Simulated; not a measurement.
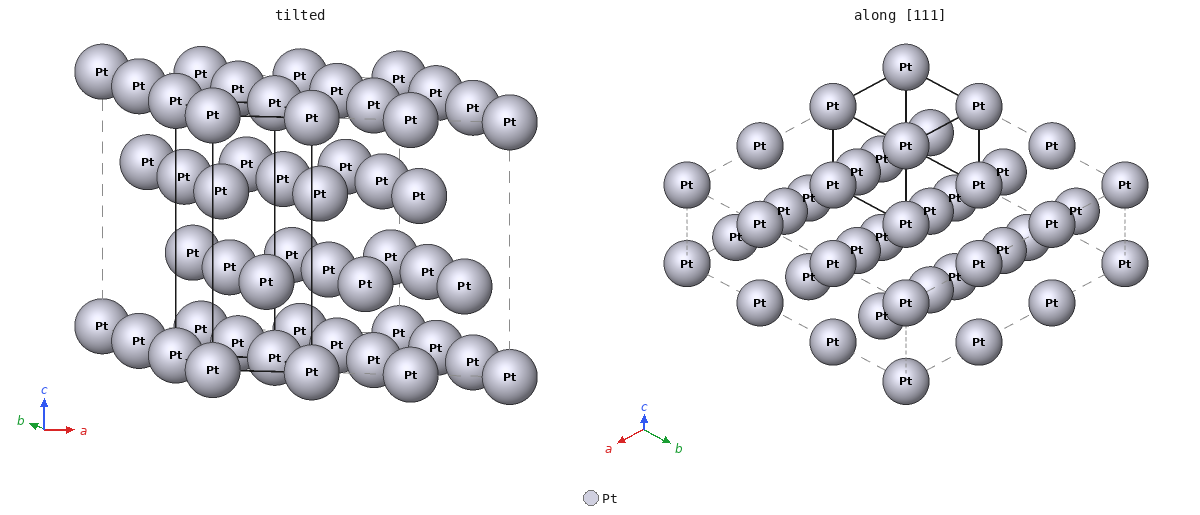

An orthographic spheres-only view of the structure, slightly off an axis and along [111]. The drawing covers 3×3×1 cells, and the solid lines enclose one conventional unit cell. Cell: a = 2.708 Å, b = 2.708 Å, c = 6.977 Å, α = 90.00°, β = 90.00°, γ = 120.00°.

What is this?

- The element is platinum.
- It belongs to space group R-3m (No. 166) and has a rhombohedral (trigonal R) lattice.
- The cell holds three atoms.
- Each Pt is bonded to twelve Pt in a cuboctahedral arrangement at about 2.7 to 2.8 Å.

Provenance: a structure based on an entry of the Crystallography Open Database. The cell was then strained or its atoms displaced on purpose. It was run through an electronic-structure code as a DFT input.

At this level of theory the run's own cell isn't at rest (compressed, at 6 GPa), so its distances can differ from those at equilibrium, the more so the softer the solid.

Cost: the PBEsol single point behind this took 0.86 s (wall time) on 2 threads of AMD EPYC 9R45 (Zen 5), with a peak memory of 0.41 GiB. The host was shared, so the time is rough. The program was a development build.
